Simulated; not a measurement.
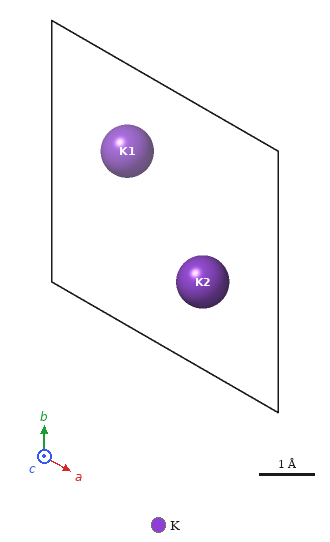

*The structure as given in the input (ball-and-stick view of the cell of the calculation, along the c axis; atoms are numbered from 1 in the order of the input).*

## Run report: K, single-point calculation

System: K (P6₃/mmc, 2 atoms in the cell).
Method: DFT, PBE, dispersion d3bj, plane waves, PAW, Ueff = 40 eV on K p, no spin polarisation.

The structure derives from a Materials Project entry. Some settings of this run were made unusual or wrong on purpose. Figures and captions count atoms from 1; the log counts them from 0 in places.

The input
```yaml
crystal:
  lattice:
    - [4.755457811, 0.0, 0.0]
    - [-2.3777289055, 4.118347271, 0.0]
    - [0.0, 0.0, 7.7774794454]
  atoms:
    - { symbol: K, position: [0.3333333333, 0.6666666667, 0.25] }
    - { symbol: K, position: [0.6666666667, 0.3333333333, 0.75] }
basis:
  ecutwfc: 420
kpoints:
  mp_grid: { grid: [12, 12, 6] }
hamiltonian:
  xc: pbe
  dispersion: d3bj
  hubbard: { sites: [{ species: K, l: p, u_eff: 40.0 }] }
scf:
  occupations: { method: gaussian, width: 0.1 }
  max_iter: 60
output:
  forces: true
  eigenvalues: true
  stress: true
```

Run on 1 thread of Intel Xeon @ 2.90GHz (Ice Lake), 128 GiB of memory available, shared host.

Launch command:
```bash
dft run input.yaml --threads 1 --pin off --max-ram 2560MiB --backend cpu --events-out ev --progress --plain --runs-dir out
```

What the program printed
```
K: projections on atomic orbitals take those of the free atom [Ne] 3s2 3p6 4s1, of charge +0.00 (hamiltonian.pseudopotentials.projection_atoms); the dataset's partial waves leave at most 2.3e-7 of an orbital's norm unspanned inside its sphere
K: the file doesn't list 4p, so it is added from the neutral free atom; the dataset's partial waves leave at most 9.3e-5 of an orbital's norm unspanned inside its sphere
Engine: dft, x86_64-unknown-linux-gnu
Pseudopotentials: kind: paw
Pseudopotential: K, paw, valence charge 9, recommended cutoff 420 eV (normal), K.paw
Functional definition: PBE
  parameter kappa = 0.804
  parameter beta = 0.06672455060314922
  exchange = pbe_x(kappa = kappa, mu = beta*pi^2/3)
  correlation = pbe_c(beta = beta)
Crystal: 2 atoms, lattice volume = 152.319 Å³
Basis set: ecut = 420 eV, 2947 PW (Γ), exchange–correlation on 64×64×108 points (8 copies of the dense FFT grid, shifted against one another)
Bands: 13, of which v1, the nominal top of the filled ones, is band 9 counted from 1 (8 counted from 0)
Symmetry: 24 space group operations
Space group: P63/mmc (ITA 194), of the structure as read, at distance tolerance 5.3e-5 Å
k-points: 76 of 864
Non-local potential: K, projectors of the file, l = 0: 3, l = 1: 2, l = 2: 2
PAW form: soft (Blöchl's): semilocal exchange-correlation on the pseudo side does not see the compensation charge
PAW one-centre angular grid: K, 110 points (default); XC on 64 Gauss nodes
Initial density: superposition of atomic densities (chi_scale 0.1, normalization cell)
Initial wavefunctions: pseudopotential atomic-orbital guess
Functional: x = pbe(κ = 0.804, μ = 0.2195149727645171), c = pbe(β = 0.06672455060314922)
iter 1 solved again at ethr=2.43e-4 eV; its pass at ethr=3.10e-3 eV (dr2=4.37e-2 eV) is discarded
SCF iter   1: F=—  HF=-3068.528824 eV  |F-HF|=—  |Δ(HF+E_count)|=         —  Δρ=5.11e-3  dr2=4.09e-2  ethr=2.43e-4  ⟨swp⟩=1.9  Hψ=8622  notcnv=0
preconditioner: auto → Kerker (q_TF=auto, 1.911 Å⁻¹)  [metal: Δε(μ)=0.013 eV  Ē_g=2.379 eV  σ=0.100 eV  W_gap=0.07  n_scr=22 (ndim 8)  ℏωp=4.3 eV  f_vac=0.000  D(μ)=1.60/eV (n_scr^D=2)]
SCF iter   2: F=—  HF=-3068.535148 eV  |F-HF|=—  |Δ(HF+E_count)|=   6.32e-3  Δρ=2.50e-3  dr2=1.27e-2  ethr=2.27e-4  ⟨swp⟩=3.0  Hψ=1908  notcnv=0
SCF iter   3: F=—  HF=-3068.546167 eV  |F-HF|=—  |Δ(HF+E_count)|=   1.10e-2  Δρ=6.91e-4  dr2=1.81e-3  ethr=7.06e-5  ⟨swp⟩=2.3  Hψ=1941  notcnv=0
SCF iter   4: F=—  HF=-3068.549802 eV  |F-HF|=—  |Δ(HF+E_count)|=   3.64e-3  Δρ=2.11e-4  dr2=2.27e-4  ethr=1.00e-5  ⟨swp⟩=2.7  Hψ=1272  notcnv=0
SCF iter   5: F=—  HF=-3068.550348 eV  |F-HF|=—  |Δ(HF+E_count)|=   5.46e-4  Δρ=5.43e-5  dr2=9.28e-6  ethr=1.26e-6  ⟨swp⟩=3.2  Hψ=1734  notcnv=0
SCF iter   6: F=—  HF=-3068.550360 eV  |F-HF|=—  |Δ(HF+E_count)|=   1.12e-5  Δρ=1.63e-5  dr2=9.54e-7  ethr=5.16e-8  ⟨swp⟩=3.1  Hψ=1723  notcnv=0
SCF iter   7: F=—  HF=-3068.550362 eV  |F-HF|=—  |Δ(HF+E_count)|=   2.33e-6  Δρ=6.10e-6  dr2=1.47e-7  ethr=5.30e-9  ⟨swp⟩=3.3  Hψ=1690  notcnv=0
SCF iter   8: F=-3068.550362 eV  HF=-3068.550362 eV  |F-HF|=1.05e-8  |Δ(HF+E_count)|=   2.09e-7  Δρ=1.38e-6  dr2=3.20e-9  ethr=5.56e-10  ⟨swp⟩=10.3  Hψ=6373  notcnv=0
SCF 1 converged in 8 iterations: F = -3068.550362 eV  dr2 = 3.20e-9
  greatest PAW one-centre occupation: 0.986 electrons in one spin orbital (limit 2), on the K atom at site 1 (counted from 0), in its partial waves of l = 0
```

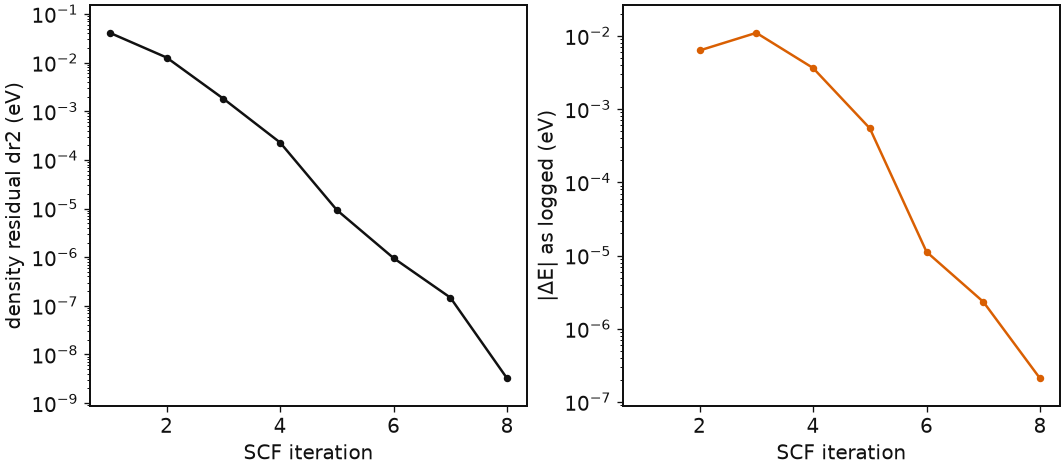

*Convergence of the self-consistent field: density residual dr2 and size of the energy change against the SCF iteration.*

The residual falls at every step.

```
SCF converged after 8 iterations
Free energy (F): -3068.550362 eV
Harris-Foulkes:  -3068.550362 eV  (|F-HF|=1.05e-8)
Internal energy: -3068.542398 eV  (E = F + TS)
E sigma→0 (E₀):  -3068.546380 eV
Entropy (-TS):   -0.007964 eV (-3.982 meV/atom)
Fermi energy:    3.955902 eV
--- Per-component energies (eV) ---
  E_band       = -278.517864
  E_kinetic    = 507.365380
  E_local      = -1526.997215  (includes V_loc(G=0)·N_el)
  E_nonlocal   = 27.231496
  E_hartree    = 547.808053
  E_xc         = -266.954489
  E_vxc        = -325.379309  (∫ρ·V_xc dr)
  E_hubbard    = 1.781691  (on-site DFT+U / exact-exchange correction)
  E_vhub       = 1.768264  (the Hubbard potential's part of the band-sum identity)
  E_paw        = -1563.831738  (= ΣΔE_a)
  E_vpaw       = -58.123054  (= ΣTr[D̂ρ^β])
  E_aug_tail   = -0.000006  (compensation charges beyond the density's cutoff)
  E_ewald      = -794.727043
  E_disp       = -0.218526  (pairwise vdW)
  E_smearing   = -0.007964  (= −TS)
  E_closure    = 0.000000  (closes the sum)
  Σ components = -3068.550362   (vs F -3068.550362, Δ=0.00e0)
--- Forces (eV/Å), atoms counted from 1 ---
  atom   1  K     -0.00000000     0.00000000     0.00000000
  atom   2  K      0.00000000    -0.00000000    -0.00000000
  max |Σ_I F_I| component: 1.16e-18 eV/Å
--- Stress (GPa, compression-positive) ---
        6.160743       0.000000      -0.000000
        0.000000       6.160743      -0.000000
       -0.000000      -0.000000       6.232799
  P = ⅓ Tr σ = 6.1848 GPa (61.848 kbar)
--- Band table (eV; the first three rows and the last of 76) ---
  k-point 0: bands = ["-30.3646", "-30.3614", "-13.7335", "-13.7023", "-13.7023", "-13.6505", "-13.6505", "-13.6417", "-0.3663", "2.0228", "5.8102", "6.4264", "6.4264"]
  k-point 1: bands = ["-30.1896", "-29.5702", "-13.7706", "-13.7451", "-13.6998", "-13.6998", "-13.6548", "-13.6548", "1.5052", "2.1875", "6.0330", "6.0330", "6.3873"]
  k-point 2: bands = ["-29.7811", "-29.2004", "-13.8295", "-13.7753", "-13.6922", "-13.6922", "-13.6662", "-13.6662", "2.5924", "2.9015", "5.7733", "5.7733", "6.0684"]
  k-point 75: bands = ["-30.3606", "-30.3606", "-13.8525", "-13.8525", "-13.8369", "-13.8369", "-13.7195", "-13.7195", "3.3009", "3.3009", "6.0206", "6.0206", "6.7048"]
Occupation matrices written to [file]
```

What the run reported

| quantity | value |
| --- | --- |
| outcome | converged |
| space group (tolerance 0.01 Å) | P6₃/mmc (194) |
| electrons treated | 18 |
| free energy | −3068.5504 eV |
| Fermi energy | 3.956 eV |
| gap on the k-point mesh | none (metallic) |
| pressure | 6.18 GPa |
| largest force (length of the vector) | under 0.001 eV/Å |
| wall time | 9.4 s |
| peak memory | 0.58 GiB |

Diagnosis

A setting was made wrong on purpose: an enormous or negative U (`hamiltonian.hubbard`). Such a U lies far outside the physical range. The run converged all the same; its numbers are those of the faulty input and shouldn't be used.
